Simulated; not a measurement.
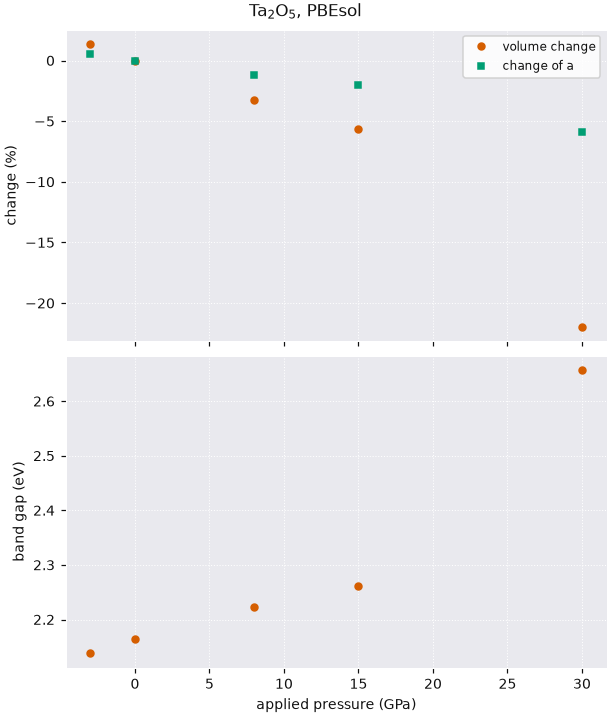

The plot gives the computed volume change, band gap and change of a against applied pressure for Ta₂O₅, space group P2/m (No. 10).

Starting cell:
```xyz
7
Lattice="3.8394 0.0000 -0.0274 0.0000 3.8598 0.0000 -1.8645 0.0000 6.5173" Properties=species:S:1:pos:R:3 pbc="T T T"
Ta    1.0047    0.0000    5.1453
Ta    0.9702    0.0000    1.3446
O     1.0076    1.9299    5.1902
O     0.9673    1.9299    1.2997
O    -0.9105    0.0000    5.6669
O     2.8854    0.0000    0.8230
O     0.9874    0.0000    3.2449
```

Method: volume, enthalpy and cell of a crystal along a series of hydrostatic pressures at zero temperature, keeping its symmetry; changes are against the given cell; the k mesh follows the cell and the gap; plane waves with PAW datasets, Γ-centred k mesh. Level: PBEsol, no spin polarisation.

```csv
setting,value
wave cutoff,420 eV
occupations,Gaussian
k mesh at zero pressure,8×8×4
smearing width at zero pressure,0.02 eV
```

The point at applied pressure 3 GPa is left out of the plot. What does the calculation give there?

| applied pressure (GPa) | volume change (%) | band gap (eV) | change of a (%) |
| --- | --- | --- | --- |
| 3 | −1.27 | 2.189 | −0.49 |

Run times: 6 timed runs behind this (inputs of 7 atoms) took 42 s to 3.5 min of wall time each (median 56 s), on 2 to 4 threads of Intel Xeon Platinum 8375C (Ice Lake) or Intel Xeon at 2.5 GHz (Skylake/Cascade Lake). For example: PBEsol cell relaxation, 2.4 min on 4 threads. The hosts were shared, so the times are rough. The program was a development build.
